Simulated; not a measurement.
System: WO3.

```
W O
1.0
     7.44999    0.00000    0.00000
    -3.72500    6.45188    0.00000
     0.00000    0.00000    3.83022
W O
3 9
Direct
  0.00000 0.50000 0.00000
  0.50000 0.50000 0.00000
  0.50000 0.00000 0.00000
  0.42767 0.21383 0.00000
  0.21383 0.78617 0.00000
  0.78617 0.57233 0.00000
  0.57233 0.78617 0.00000
  0.78617 0.21383 0.00000
  0.21383 0.42767 0.00000
  0.00000 0.50000 0.50000
  0.50000 0.50000 0.50000
  0.50000 0.00000 0.50000
```

Space group P6/mmm.

Method: Kohn-Sham DFT of a periodic cell, BLYP with D3(BJ), built-in PAW.

Question: Predict the valence pseudo-density and electron localisation function between the atoms.

Answer: W–O (1.92 Å): ρ at the midpoint is about 1.1 e/Å³; the ELF peaks at about 0.80 in the valence shell of O, 0.6 Å from its nucleus, and drops to about 0.25 between the two atoms.

Question: Metal or insulator at this level of theory?

Answer: It is gapped, with a Kohn–Sham gap of 0.73 eV on the k-point mesh (the band edges may lie off the mesh, which would make the gap smaller).

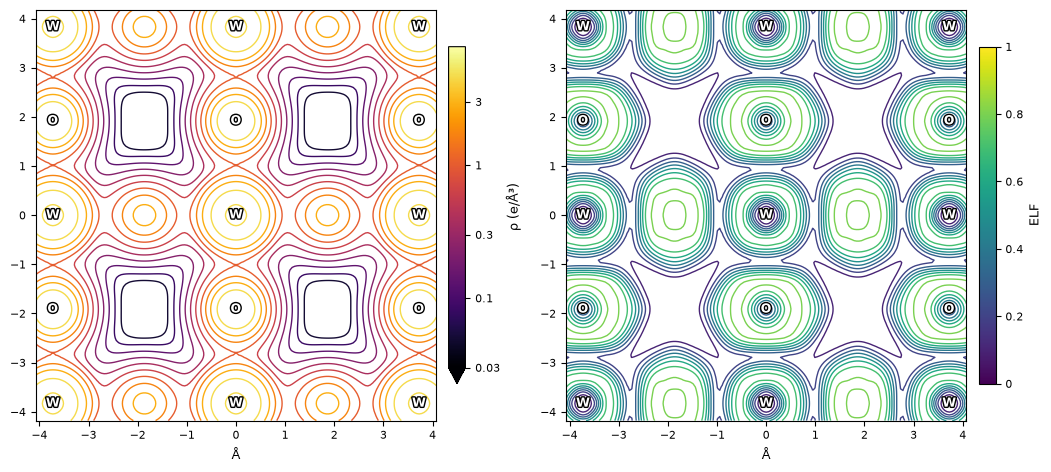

Computed valence pseudo-density and electron localisation function on the (010) plane of the conventional cell, in this order. Atoms just off the plane (O, 0.5 Å away) can leave unmarked features too.

Core electrons are frozen (PAW), and the valence fields are smoothed inside the atomic spheres.

The BLYP+D3(BJ) cell relaxation behind this (12 atoms in its input) took 27 s of wall time on 4 threads of Arm Neoverse V2, with a peak memory of 0.63 GiB. Command: `dft run input.yaml --threads 4 --pin off --max-ram 11264MiB --backend cpu --events-out ev --progress --plain --runs-dir out`. The host was shared with other jobs. The program was a development build.
